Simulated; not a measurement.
## Electronic structure of TmBi in real space

The calculation's input:

```
crystal:
  lattice:
    - [0.0, 3.0991014657, 3.0991014657]
    - [3.0991014657, 0.0, 3.0991014657]
    - [3.0991014657, 3.0991014657, 0.0]
  atoms:
    - { symbol: Bi, position: [0.0, 0.0, 0.0] }
    - { symbol: Tm, position: [0.5, 0.5, 0.5], spin: 2.0 }
hamiltonian:
  xc: pbe
  pseudopotentials: { kind: paw }
magnetization:
  spin_polarized: true
kpoints:
  mp_grid: { grid: [7, 7, 7] }
scf:
  occupations: { method: fermi_dirac, width: 0.05 }
output:
  forces: true
  stress: true
  eigenvalues: true
  write_density: true
  write_potential: true
  elf: true
  volumetric_format: npy
```

Run with:

```sh
dft run input.yaml --threads 2 --pin off --max-ram 5120MiB --backend cpu --events-out ev --progress --plain --runs-dir out
```

Below, planes, directions and counts refer to the conventional cell (a = 6.20 Å, b = 6.20 Å, c = 6.20 Å, α = 90.00°, β = 90.00°, γ = 90.00°).

Space group Fm-3m; a structure from a database of computed crystals, not necessarily the ambient phase; computed pressure about 5 GPa in this cell; the SCF solution may not be the lowest one; no Hubbard U on the f states and no spin–orbit coupling; the program warned that a lower state may break the symmetry and an open shell was started evenly filled; spin-polarised.

The calculation used an electronic-structure code, Kohn-Sham DFT of a periodic cell, PBE, built-in PAW.

In a PAW calculation such maps are meaningful between the atoms, not at the nuclei.

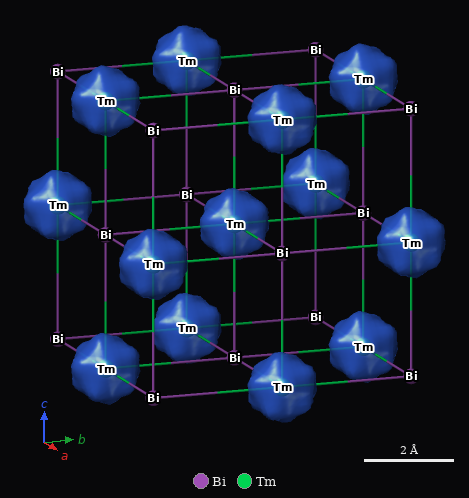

Figure 1. Isosurface of the magnetisation density (up minus down) at +0.08 e/Å³ (blue), seen slightly off an axis. Sticks mark near contacts.

> Which atoms carry the moments, and with what signs?

The spin density sits on Tm: +1.5 μB (×4) in one cell of 8 atoms: parallel moments, as they must be, since the calculation's own cell holds one magnetic site. The cell of the calculation (2 atoms) carries 1.5 μB of net spin moment.

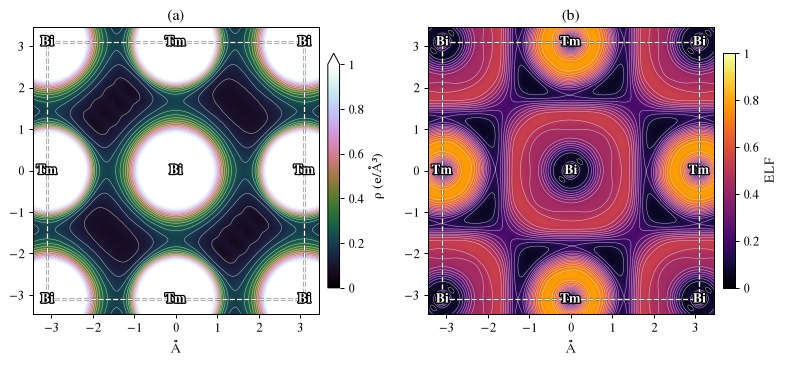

Figure 2. (a) valence charge density (pseudo); (b) electron localisation function on the (001) plane of the conventional cell.

> What do the fields say about this system?

Atoms in the plane: Bi and Tm. Tm–Bi (3.10 Å): ρ is about 0.22 e/Å³ halfway; the ELF peaks at about 0.50 in the valence shell of Bi, 1.3 Å from its nucleus, and drops to about 0.15 between the two atoms: no localised pair shows between them. Between the atoms the lowest density in this plane is 0.06 e/Å³. The features right at Tm lie inside the PAW spheres, where the map follows smoothed inner orbitals and isn't to be read closely.

Timing: the PBE single point behind this (2 atoms in its input) took 20 s (wall time) on 2 threads of AMD EPYC 7R43 (Zen 3), with a peak memory of 0.47 GiB. The host was shared, so the time is rough. The program was a development build.
